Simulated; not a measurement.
Sr₂NiWO₆: band-structure calculation (part 2 of 2)

The same run, continued: Sr₂NiWO₆ (20 atoms in the cell); DFT PBE+U, scalar-relativistic, plane waves, PAW, Ueff = 6.2 eV on Ni d, spin-polarised; cutoff 420 eV, 4×4×2 k-mesh, Gaussian smearing of 0.05 eV, collinear spins. The structure derives from an entry of the Crystallography Open Database.

What the program printed, continued:
```
  k-point 2 ↑: bands = ["-94.1932", "-91.9313", "-64.7195", "-64.7194", "-54.5633", "-54.5495", "-54.5494", "-52.3526", "-52.3430", "-52.3429", "-28.9759", "-28.9758", "-28.9600", "-28.9599", "-28.9598", "-28.9596", "-22.9279", "-22.9107", "-22.9079", "-22.8929", "-7.8678", "-7.8312", "-7.4341", "-7.2018", "-7.1010", "-7.0300", "-6.7995", "-6.7440", "-6.6520", "-6.5594", "-6.5032", "-6.4485", "-5.0942", "-4.9638", "-4.9437", "-4.8971", "-4.8818", "-4.8442", "-4.7202", "-4.7163", "-4.6615", "-4.6465", "-4.6015", "-4.5034", "3.3230", "3.3532", "4.3970", "4.5765", "4.6076", "4.7166", "4.7496", "5.0721", "5.1212", "5.2208", "5.2793", "5.4198", "5.5292", "5.7655", "5.8792", "5.9635", "6.0116", "6.1417", "6.2556", "6.3621", "6.7536", "6.8927", "7.0212", "7.3245", "7.6688", "7.8628", "7.8883", "8.1700", "8.2658", "8.3482", "8.3949", "8.4528", "8.4866", "8.6061", "8.6428", "8.8702", "8.9962", "9.0683", "9.0834", "9.1726", "9.2883", "9.3574", "9.4439", "9.4829", "12.9797", "13.0271", "13.1255", "13.1831", "13.3087", "13.3488", "13.8262", "13.9008", "15.7519", "15.9453", "16.5881", "16.6566", "16.8523", "16.9602", "17.0888", "17.2178", "17.2236", "17.6589", "17.8654", "17.9146", "17.9903", "18.1699", "18.2719", "18.3878", "18.4480", "18.5362", "18.7014", "18.7069", "18.7782", "18.8561", "18.9487", "19.1618", "19.3405", "19.4485", "20.0869", "20.1668", "20.2953", "21.1163", "21.5133", "22.5938", "22.7690", "23.1358", "23.3584", "23.5092", "23.8115", "23.8714", "23.9928", "24.1369", "24.3892", "24.4995", "25.0569", "25.1645", "25.4149", "25.5913", "25.6378", "25.8101", "26.0042", "26.1708", "26.3559", "26.7818", "27.6508"]
  k-point 19 ↓: bands = ["-94.1932", "-91.9313", "-64.7195", "-64.7194", "-54.5633", "-54.5495", "-54.5494", "-52.3526", "-52.3430", "-52.3429", "-28.9762", "-28.9761", "-28.9598", "-28.9598", "-28.9597", "-28.9596", "-22.9148", "-22.9146", "-22.9041", "-22.9041", "-7.9278", "-7.9018", "-7.3779", "-7.3548", "-7.0702", "-7.0664", "-6.7849", "-6.7608", "-6.6720", "-6.5898", "-6.5308", "-6.4696", "-4.9682", "-4.9681", "-4.8603", "-4.8596", "-4.8459", "-4.8424", "-4.6933", "-4.6910", "-4.6353", "-4.6328", "-4.4403", "-4.4290", "3.3541", "3.3556", "4.3186", "4.3803", "4.5014", "4.7899", "4.8170", "4.8681", "5.2083", "5.3707", "5.4988", "5.5927", "5.6601", "5.7495", "5.8087", "5.8728", "5.8937", "5.9034", "6.1884", "6.3360", "6.6924", "6.8118", "7.1267", "7.4627", "7.6421", "7.7684", "7.8091", "7.9676", "8.2088", "8.2176", "8.2570", "8.4054", "8.4607", "8.4962", "8.6303", "8.8879", "8.9131", "8.9774", "8.9926", "9.0187", "9.1191", "9.3153", "9.3318", "9.4201", "12.8913", "13.0396", "13.3623", "13.3683", "13.4334", "13.4358", "13.8816", "13.9010", "16.2991", "16.4188", "16.6255", "16.6260", "16.8599", "16.8609", "17.5397", "17.5521", "17.9187", "17.9580", "18.0639", "18.0728", "18.2096", "18.2119", "18.4341", "18.4377", "18.5328", "18.5469", "18.6415", "18.6530", "18.7986", "18.8059", "19.0382", "19.0845", "19.6457", "19.6487", "20.1657", "20.1727", "21.0379", "21.2110", "22.0942", "22.1111", "22.3095", "22.3244", "22.8953", "22.8978", "23.8018", "23.8643", "24.2187", "24.2449", "24.4735", "24.5459", "24.7012", "24.7084", "25.2407", "25.2458", "25.5886", "25.6011", "25.8123", "25.8161", "26.2144", "26.2253", "27.2230"]
Occupation matrices written to [file]
--- Löwdin populations: 20 sites ---
  site symbol       q [e]    m [muB]
     0     Sr      8.2848    -0.0002
     1     Sr      8.2848     0.0002
     2     Ni     16.7332     1.7296
     3      W     12.3211     0.0000
     4      O      6.9398     0.0334
     5      O      6.9398    -0.0308
     6      O      6.9398    -0.0334
     7      O      6.9398     0.0308
     8      O      6.9411     0.0318
     9      O      6.9411    -0.0318
    10     Sr      8.2848     0.0002
    11     Sr      8.2848    -0.0002
    12     Ni     16.7332    -1.7296
    13      W     12.3211     0.0000
    14      O      6.9398    -0.0334
    15      O      6.9398     0.0308
    16      O      6.9398     0.0334
    17      O      6.9398    -0.0308
    18      O      6.9411    -0.0318
    19      O      6.9411     0.0318
  spilling = 0.008346 (of n_electrons = 176.000000)
--- Occupation matrices: 2 shells (run DFT+U table (all-electron-ortho-atomic); ε = 2.52e-4) ---
  Ni2 d_3D: site group Ci (-1)
  Ni2 d_3D up     Tr n = 4.9815  λ = 0.995 0.995 0.997 0.997 0.998  [xy 0.99 (Eg 0.94) Ag(1.00) | z2 1.00 (Eg 1.00) Ag(1.00) | 2× xz 0.50 (T2g 1.00) Ag(1.00) | x2-y2 0.99 (T2g 0.94) Ag(1.00)]
  Ni2 d_3D dn     Tr n = 3.2362  λ = 0.124 0.128 0.995 0.995 0.995  [z2 1.00 (Eg 1.00) Ag(1.00) | xy 0.91 (Eg 1.00) Ag(1.00) | 2× xz 0.50 (T2g 1.00) Ag(1.00) | x2-y2 0.91 (T2g 1.00) Ag(1.00)]
  Ni12 d_3D: site group Ci (-1)
  Ni12 d_3D up     Tr n = 3.2362  λ = 0.124 0.128 0.995 0.995 0.995  [z2 1.00 (Eg 1.00) Ag(1.00) | xy 0.91 (Eg 1.00) Ag(1.00) | 2× xz 0.50 (T2g 1.00) Ag(1.00) | x2-y2 0.91 (T2g 1.00) Ag(1.00)]
  Ni12 d_3D dn     Tr n = 4.9815  λ = 0.995 0.995 0.997 0.997 0.998  [xy 0.99 (Eg 0.94) Ag(1.00) | z2 1.00 (Eg 1.00) Ag(1.00) | 2× xz 0.50 (T2g 1.00) Ag(1.00) | x2-y2 0.99 (T2g 0.94) Ag(1.00)]
  Tr n, λ and their labels are of the run-group-symmetrised matrices; stabiliser: 4 of 8 elements of G0×{1,Θ} (closed), max defect 2.0e-7 at τ = 5.3e-5
```

File populations.tsv:
```
# site	symbol	l	j	q_up	q_dn
# orbitals = lowdin
# n_electrons = 176.000000
# spilling = 0.008346
# projection_atom_Sr: [Ar 3d10] 4s2 4p6 5s2
# projection_atom_Ni: [Ne] 3s2 3p6 3d8 4s2
# projection_atom_W: [Kr 4d10 4f14] 5s2 5p6 5d4 6s2
# projection_atom_O: [He] 2s2 2p4
0	Sr	0_4S	-	0.986852	0.986846
0	Sr	0_5S	-	0.163852	0.164110
0	Sr	1_4P	-	2.991602	2.991585
1	Sr	0_4S	-	0.986847	0.986852
1	Sr	0_5S	-	0.164110	0.163852
1	Sr	1_4P	-	2.991585	2.991602
2	Ni	0_3S	-	0.998087	0.998189
2	Ni	0_4S	-	0.250792	0.245986
2	Ni	1_3P	-	2.998878	2.998800
2	Ni	2_3D	-	4.983655	3.258846
3	W	0_5S	-	0.982936	0.982936
3	W	0_6S	-	0.253280	0.253280
3	W	1_5P	-	2.993919	2.993919
3	W	2_5D	-	1.930406	1.930406
4	O	0_2S	-	0.910012	0.902773
4	O	1_2P	-	2.576623	2.550429
5	O	0_2S	-	0.902785	0.910001
5	O	1_2P	-	2.551729	2.575314
6	O	0_2S	-	0.902773	0.910012
6	O	1_2P	-	2.550428	2.576623
7	O	0_2S	-	0.910001	0.902785
7	O	1_2P	-	2.575314	2.551730
8	O	0_2S	-	0.910198	0.902730
8	O	1_2P	-	2.576265	2.551907
9	O	0_2S	-	0.902730	0.910198
9	O	1_2P	-	2.551907	2.576265
10	Sr	0_4S	-	0.986847	0.986852
10	Sr	0_5S	-	0.164110	0.163852
10	Sr	1_4P	-	2.991585	2.991602
11	Sr	0_4S	-	0.986852	0.986846
11	Sr	0_5S	-	0.163852	0.164110
11	Sr	1_4P	-	2.991602	2.991585
12	Ni	0_3S	-	0.998189	0.998087
12	Ni	0_4S	-	0.245986	0.250792
12	Ni	1_3P	-	2.998800	2.998878
12	Ni	2_3D	-	3.258846	4.983655
13	W	0_5S	-	0.982936	0.982936
13	W	0_6S	-	0.253280	0.253280
13	W	1_5P	-	2.993919	2.993919
13	W	2_5D	-	1.930406	1.930406
14	O	0_2S	-	0.902773	0.910012
14	O	1_2P	-	2.550428	2.576623
15	O	0_2S	-	0.910001	0.902785
15	O	1_2P	-	2.575314	2.551730
16	O	0_2S	-	0.910012	0.902773
16	O	1_2P	-	2.576623	2.550429
17	O	0_2S	-	0.902785	0.910001
17	O	1_2P	-	2.551729	2.575314
18	O	0_2S	-	0.902730	0.910198
18	O	1_2P	-	2.551907	2.576265
19	O	0_2S	-	0.910198	0.902730
19	O	1_2P	-	2.576265	2.551907
```

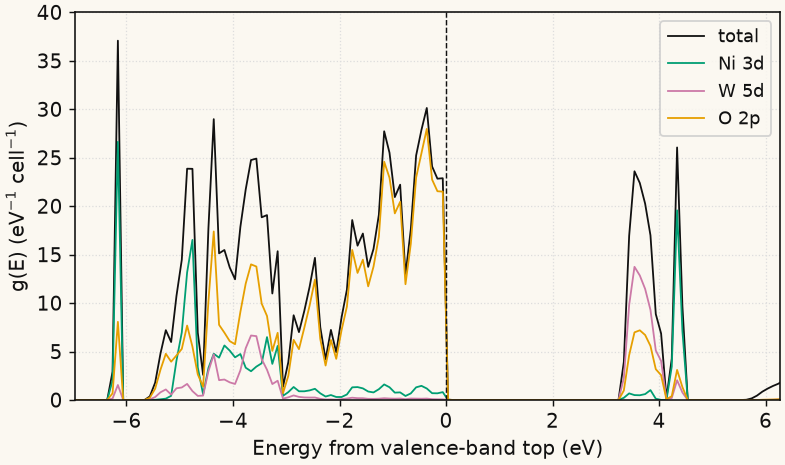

Density of states (projected on Löwdin-orthogonalised atomic shells), with energies from the valence-band top. There is a gap of 3.28 eV on the k-point mesh.

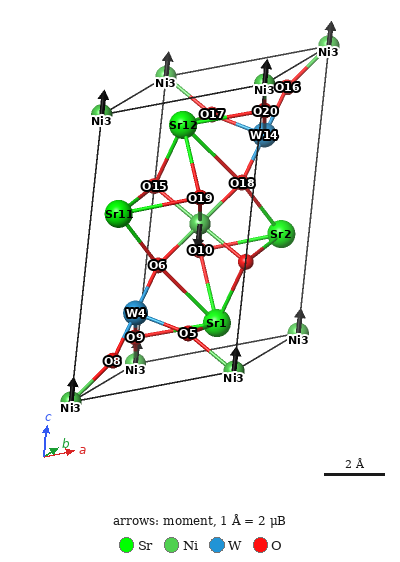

Magnetic moments of the sites as black arrows (ball-and-stick view of the reduced cell, seen slightly off an axis; atoms are numbered from 1 in the order of the input); small moments hardly show. The run is collinear, so the axis drawn is arbitrary. Site moments: Ni3 (1.73 μB); Ni13 (−1.73 μB). They are counted near the atoms and needn't add up to the moment of the cell.

The run was set up as follows.

The input:
```yaml
crystal:
  lattice:
    - [2.8054554084, -2.8055848503, -4.0298432164]
    - [2.8055311733, 2.8056272064, -4.0298199611]
    - [5.6106459643, 0.0001091736, 8.0594260786]
  atoms:
    - { symbol: Sr, position: [-0.6250037666, 0.3750065191, 0.125009301] }
    - { symbol: Sr, position: [0.1250037655, 0.1249934707, 0.37499059] }
    - { symbol: Ni, position: [0.0, 0.0, 0.0], spin: 1.9 }
    - { symbol: W, position: [-0.2499999893, -0.2499999921, 0.2500000098] }
    - { symbol: O, position: [-0.0668842552, 0.3694689695, 0.1512847874] }
    - { symbol: O, position: [0.0883200106, -0.3064649412, 0.3909367081] }
    - { symbol: O, position: [-0.433115749, 0.1305310549, 0.3487152013] }
    - { symbol: O, position: [-0.5883200199, 0.8064649746, 0.1090633166] }
    - { symbol: O, position: [-0.1300639845, -0.1300690386, 0.1300462374] }
    - { symbol: O, position: [-0.3699360133, -0.3699309483, 0.3699537709] }
    - { symbol: Sr, position: [-0.1250037655, 0.8750065293, 0.62500941] }
    - { symbol: Sr, position: [0.6250037666, 0.6249934809, 0.874990699] }
    - { symbol: Ni, position: [0.5, 0.5, 0.5], spin: -1.9 }
    - { symbol: W, position: [0.2499999893, 0.2499999921, 0.7499999902] }
    - { symbol: O, position: [0.433115749, 0.8694689451, 0.6512847987] }
    - { symbol: O, position: [0.5883200199, 0.1935350254, 0.8909366834] }
    - { symbol: O, position: [0.0668842552, 0.6305310305, 0.8487152126] }
    - { symbol: O, position: [-0.0883200106, 1.3064649412, 0.6090632919] }
    - { symbol: O, position: [0.3699360133, 0.3699309483, 0.6300462291] }
    - { symbol: O, position: [0.1300639845, 0.1300690386, 0.8699537626] }
basis:
  ecutwfc: 420
  ecutrho_ratio: 4
kpoints:
  mp_grid: { grid: [4, 4, 2] }
  band_path:
    path:
      - [[0.0, 0.0, 0.0], [0.5000114, 7.27e-06, 0.49994606], [0.7500114, 0.25000727, -5.394e-05], [0.49999961, 0.50001311, -4.798e-05], [0.0, 0.0, 0.0], [0.5, 0.5, -1.0], [0.62882795, 0.62883491, -0.74236842]]
      - [[0.37117126, 0.37119131, 0.74227245], [0.0, 0.0, 0.0]]
      - [[0.5000114, 7.27e-06, 0.49994606], [0.50000549, 0.24236015, 0.74226938]]
      - [[0.75766218, 0.50000375, -0.74237149], [0.5, 0.5, -1.0]]
    npoints: 10
hamiltonian:
  xc: pbe
  hubbard: { sites: [{ species: Ni, l: d, u_eff: 6.2 }] }
scf:
  occupations: { method: gaussian, width: 0.05 }
  lower_state_search: "off"
  n_extra_bands: 61
output:
  forces: true
  stress: true
  eigenvalues: true
  populations: true
  hubbard: { sites: [{ species: Ni, l: d }] }
  dos: { projected: true, de: 0.02, nscf_kmesh: { grid: [6, 6, 3] } }
  bader: false
magnetization:
  spin_polarized: true
checkpoint:
  read: start.run
  write: ck
  compress: false
  write_wavefunctions: false
  write_every: 100000
```

Launch command:
```bash
dft run input.yaml --threads 8 --pin off --max-ram 22528MiB --backend cpu --events-out ev --progress --plain --runs-dir out
```

Key numbers:

| quantity | value |
| --- | --- |
| outcome | converged |
| space group (tolerance 0.01 Å) | I4/m (87) |
| electrons treated | 176 |
| free energy | −53449.6870 eV |
| Fermi energy | 11.170 eV |
| gap on the k-point mesh | 3.28 eV |
| gap on the band path | 3.28 eV |
| net moment of the cell | 0.00 μB |
| integrated absolute moment | 4.01 μB |
| pressure | −0.01 GPa |
| largest force (length of the vector) | 0.005 eV/Å |
| hardware | 8 threads of Intel Xeon (Granite Rapids), 176 GiB of memory available, shared host |
| wall time | 47 s (CPU time 6.1 min) |
| peak memory | 5.3 GiB |

Notes:

Spin–orbit coupling is left out, which matters for W. Gaps of Fe, Co and Ni magnets come out somewhat low on these PAW datasets.
